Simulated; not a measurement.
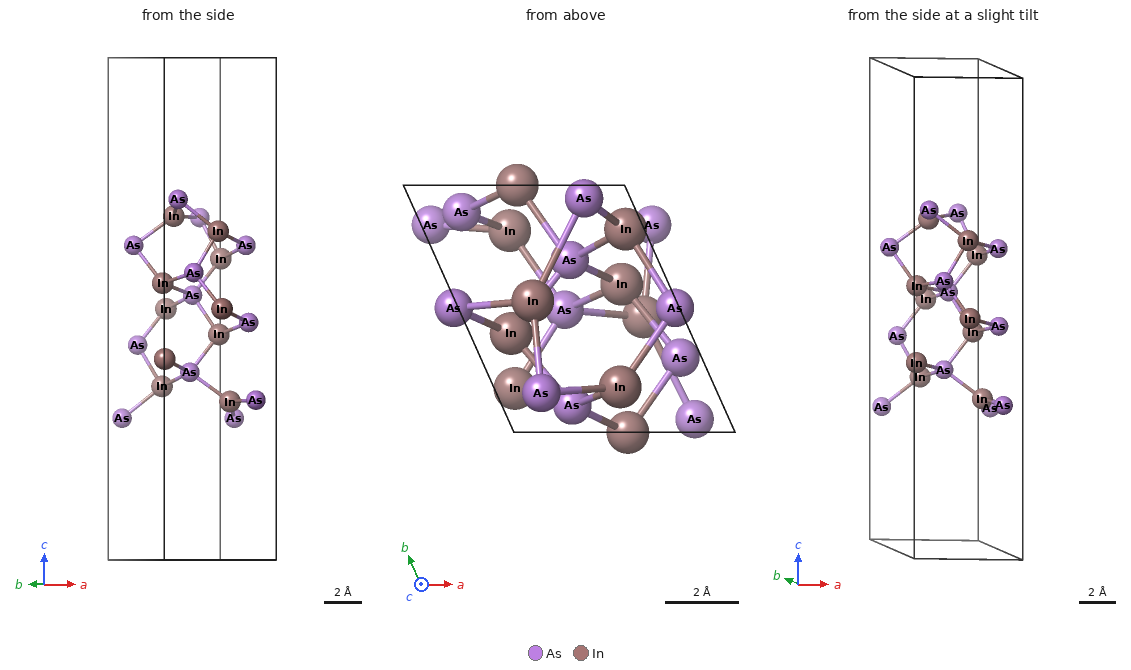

A ball-and-stick picture of a periodic slab, seen from the side, from above and from the side at a slight tilt. The surface normal points up in side views; the box is the simulation cell.

The cell holds 9 In, 10 As. The slab was cut from bulk InAs (F-43m).

### Which elements lie outermost on each side?

The top face ends in As, the bottom face in As. The two faces are alike.

### Read the thickness off the scale bar.

About 12 Å from the lowest to the highest atom, with about 15 Å of vacuum to the next image.

### What facet is shown?

(2 1 0).

The starting point was a structure as deposited in the Crystallography Open Database, from which, or from its relaxed cell, a slab was cut. The atoms were relaxed in a fixed cell with the program, DFT PBEsol, scalar-relativistic, plane waves, PAW.

The PBEsol relaxation behind this (19 atoms in its input) took 22 min of wall time on 4 threads of Intel Xeon Platinum 8259CL (Skylake/Cascade Lake), with a peak memory of 4.7 GiB. The host was shared, and the program was a development build.
